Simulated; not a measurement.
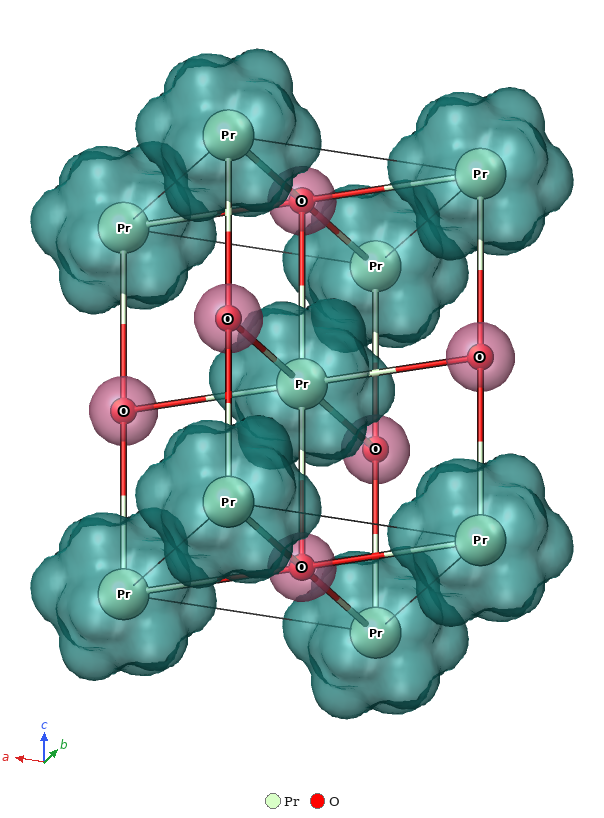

PrO. Isosurfaces of the spin density at +0.05 (teal) and −0.05 e/Å³ (pink), seen at an oblique angle. Sticks mark near contacts.

Space group I4/mmm; a cell that goes back to a database of computed crystals (as listed there, or changed since), not necessarily the ambient phase; the SCF solution may not be the lowest one; no Hubbard U on the f states and no spin–orbit coupling; the program warned that a lower state may break the symmetry and an open shell was started evenly filled; spin-polarised.

Level of theory: Kohn-Sham DFT of a periodic cell, PBE, built-in PAW.

Core electrons are frozen (PAW), and the valence fields are smoothed inside the atomic spheres.

```yaml
crystal:
  lattice:
    - [2.48858, -2.48858, 0.00000]
    - [2.48858, 2.48858, 0.00000]
    - [0.00000, 0.00000, 5.07873]
  atoms:
    - { symbol: Pr, position: [0.00000, 0.00000, 0.00000] }
    - { symbol: Pr, position: [0.50000, 0.50000, 0.50000] }
    - { symbol: O, position: [0.50000, 0.50000, 0.00000] }
    - { symbol: O, position: [0.00000, 0.00000, 0.50000] }
```

Q: Where is the spin, and how is it ordered?

A: The largest spin moments sit on Pr: +2.0 μB (×2) in one cell of 4 atoms, with smaller moments on other sites: O (up to −0.05 μB): parallel main moments, as the calculation's own cell holds one site of this kind. The cell of the calculation (2 atoms) carries 2.3 μB of net spin moment.

Run time: the PBE single point behind this (2 atoms in its input) took 15 s on 2 threads of Arm Neoverse V1, with a peak memory of 0.31 GiB. The command was `dft run input.yaml --threads 2 --pin off --max-ram 5632MiB --backend cpu --events-out ev --progress --plain --runs-dir out`. The host was shared, so the time is rough. The program was a development build.
